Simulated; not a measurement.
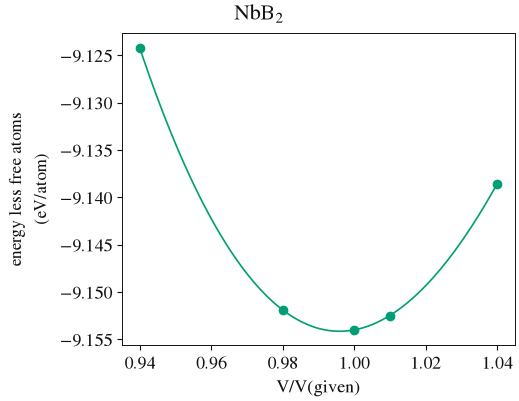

The picture above shows the energy less free atoms against V/V(given) for NbB₂, space group P6/mmm (No. 191).

Starting cell:
```xyz
3
Lattice="3.1100 0.0000 0.0000 -1.5550 2.6933 0.0000 0.0000 0.0000 3.2700" Properties=species:S:1:pos:R:3 pbc="T T T"
Nb    0.0000    0.0000    0.0000
B     0.0000    1.7956    1.6350
B     1.5550    0.8978    1.6350
```

Calculation: periodic Kohn-Sham DFT of a crystal at fixed atoms, scaled to the stated factor times the given cell; pressure positive in compression, energy less spherical unpolarised free atoms. Level: PBEsol.

method all-electron LAPW; relativity scalar; k mesh 15×15×13; occupations Fermi–Dirac; smearing width 0.08 eV; basis error target 1 (meV/atom); nucleus Gaussian.

V(given) is 9.13 Å³/atom.

From this curve and the settings, what does the calculation give for the pressure at the same points?

The pressure falls from 19.7 GPa at V/V(given) 0.94 to −12.0 GPa at 1.04, and changes sign near 1.00.

| V/V(given) | pressure (GPa) |
| --- | --- |
| 0.94 | 19.7 |
| 0.98 | 5.1 |
| 1.00 | −1.2 |
| 1.01 | −4.1 |
| 1.04 | −12.0 |

Keep in mind: shape and atomic fractions are frozen while scaling, which makes layered, chain and framework solids too stiff.

Cost: 5 timed runs behind this (inputs of 3 atoms) took 32 to 42 s of wall time each (median 33 s), on one thread of Arm Neoverse V2. Launch command: `dft run input.yaml --threads 1 --pin off --max-ram 4096MiB --backend cpu --events-out ev --progress --plain --runs-dir out`. The hosts were shared, so the times are rough. The program was a development build.
